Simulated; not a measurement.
# Calculations on TaC and related structures

### Relaxation

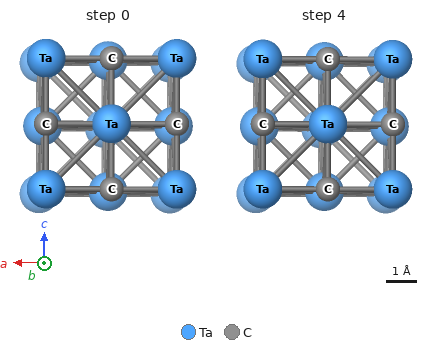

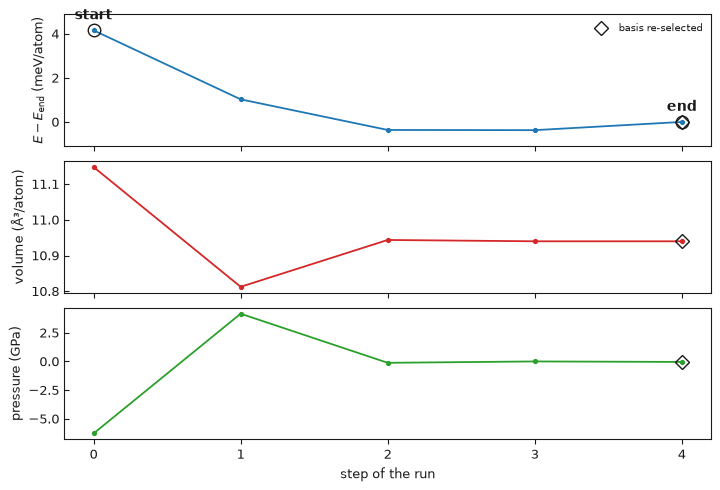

First and last geometry of a relaxation of a crystal of TaC (set up in Fm-3m), with the history of the run. A ball-and-stick model of the conventional cell (4 times the calculation's cell), seen from a free direction. Lengths and directions refer to the drawn axes.

Theory: DFT PBEsol, scalar-relativistic, plane waves, PAW.

Input file:
```yaml
crystal:
  lattice:
    - [0.0, 2.233897694, 2.233897694]
    - [2.233897694, 0.0, 2.233897694]
    - [2.233897694, 2.233897694, 0.0]
  atoms:
    - { symbol: Ta, position: [0.0, 0.0, 0.0] }
    - { symbol: C, position: [0.5, 0.5, 0.5] }
basis:
  ecutwfc: 420
kpoints:
  mp_grid: { grid: [16, 16, 16] }
hamiltonian:
  xc: pbesol
scf:
  occupations: { method: gaussian, width: 0.1 }
output:
  forces: true
  stress: true
  eigenvalues: true
  write_density: true
  write_potential: true
  elf: true
  volumetric_format: npy
relax:
  adjacent_minimum: "off"
  f_tol: 0.005
  max_steps: 80
  cell: { stress_tol: 0.05 }
```

Launched with:
```bash
dft run input.yaml --threads 4 --pin off --max-ram 10240MiB --backend cpu --events-out ev --progress --plain --runs-dir out
```

Did the run converge, and what did it change?

It converged. No atom moves by more than 0.005 Å relative to the cell. Cell: a = b = c 4.468 → 4.440 Å (−0.6 %). Volume −1.9 %. Among the contacts that change: Ta1–Ta1 3.159 → 3.139 Å, Ta1–C2 2.234 → 2.220 Å. The space group stays Fm-3m (No. 225). The energy falls by 4.2 meV per atom in 3 accepted moves (4 points after the start). All forces vanish by symmetry, so only the cell relaxes. Pressure: −6.28 GPa at the start and −0.04 GPa at the end. At 1 point the geometry stayed and the basis and grid were re-selected for the new cell (energy shift of 0.4 meV per atom at most each time).

### Relaxation

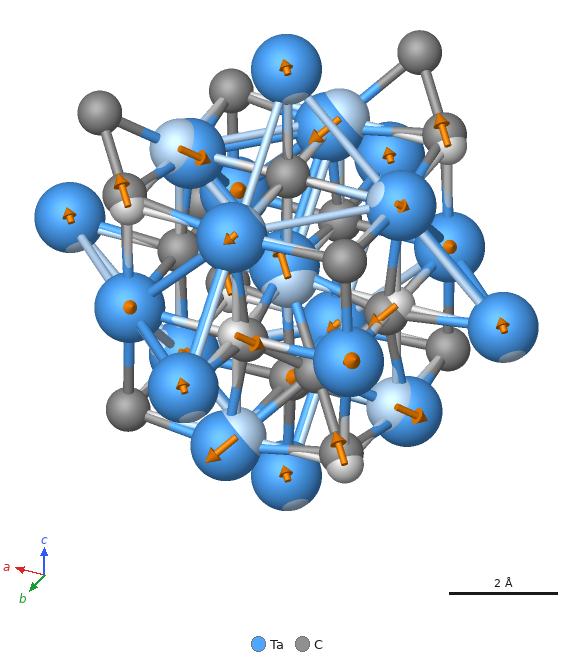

This is a relaxation of a defect cell of composition Ta₈C₉ (coarse preliminary run). The starting structure is drawn faded, the final one solid; orange arrows show the displacements, magnified 3 times.

The picture is a ball-and-stick view of the atoms within 5.0 Å of the atom that moves most (axes of the conventional cell (4 times the calculation's cell)), seen from a free direction. Lengths and directions refer to the drawn axes.

Case: C interstitial, charge +0, atoms relaxed at the host's cell.

These are results of DFT PBE, scalar-relativistic, plane waves, PAW, not measurements. (plane-wave cutoff 420 eV; k-point mesh 1 × 1 × 1; occupations gaussian; smearing width 0.1 eV; no spin polarisation; atoms relaxed in a fixed cell; force threshold 0.025 eV/Å; at most 45 steps)

**Describe the change and its energy.**

Over 8 geometry steps the energy falls by 5.343 eV per cell of the calculation. The largest force component goes from 4.5 to 0.0067 eV/Å. The largest moves, 0.26 Å, are those of Ta atoms. Largest moves by element: Ta 0.26 Å, C 0.23 Å. The cell doesn't change. Among the contacts that change: Ta–Ta 3.165 → 3.583 Å, Ta–Ta 3.165 → 2.746 Å, C–Ta 1.938 → 2.194 Å, C–C 1.938 → 1.704 Å. Bond angles that change, for instance: Ta–C–Ta 180.0° → 163.0°, Ta–C–Ta 90.0° → 103.2°, Ta–C–Ta 90.0° → 79.8°.

Limits of the set-up: the periodic images lie only 6.3 Å apart, so the values are limited by the cell's size.

### Defect

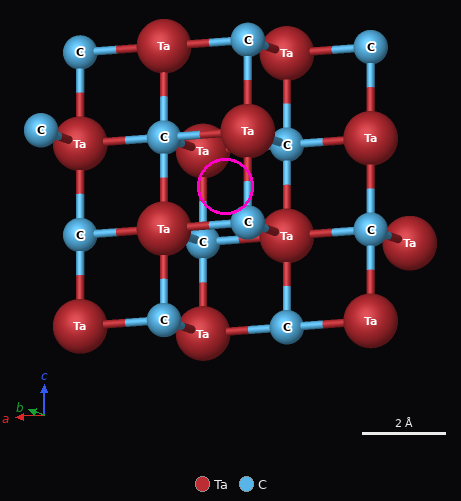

Perfect TaC. A ball-and-stick model of the atoms within 5.1 Å of one point, in a slice 3.4 Å thick across the line of sight, seen from a free direction.

Level of theory: DFT PBE, scalar-relativistic, plane waves, PAW. Settings: plane-wave cutoff 420 eV; k-point mesh 1 × 1 × 1; occupations gaussian; smearing width 0.1 eV; no spin polarisation. The cell is small and the k-mesh coarse, so the numbers are rough. The axes drawn are those of the host's conventional cell.

An extra carbon atom is put between the host's atoms (an interstitial) at the ringed place, in charge state 0. The supercell has 16 sites, and the atoms are relaxed at the host's cell.

Predict the relaxed surroundings of the defect.

Answer. The C atom starts at a place that has, in the undisturbed host, about 4 C at 1.94 Å, 4 Ta at 1.94 Å around it and ends with 4 C at 1.70 Å. Of the host's atoms, a tantalum atom moves furthest from its site, by 0.26 Å. Relaxing the atoms from the host's sites lowers the energy by 5.34 eV. At a tolerance of 0.02 Å the relaxed supercell has space group F-43m.

The relaxed defect, seen from the same direction:

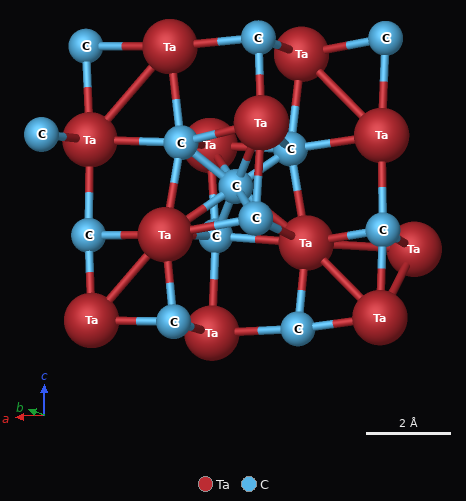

Limits of the set-up: the k-point mesh may be coarse for a cell with partly filled bands.

Wall time of the runs, where recorded: PBE single point (16 atoms), 2 s on 4 threads of Intel Xeon at 2.5 GHz (Skylake/Cascade Lake); PBEsol cell relaxation (2 atoms), 3.9 s on 4 threads of Intel Xeon Platinum 8488C (Sapphire Rapids); PBE relaxation (17 atoms), 19 s on 4 threads of Intel Xeon at 2.5 GHz (Skylake/Cascade Lake). This isn't a like-for-like benchmark. The machines were shared, so the times are rough. The program was a development build.
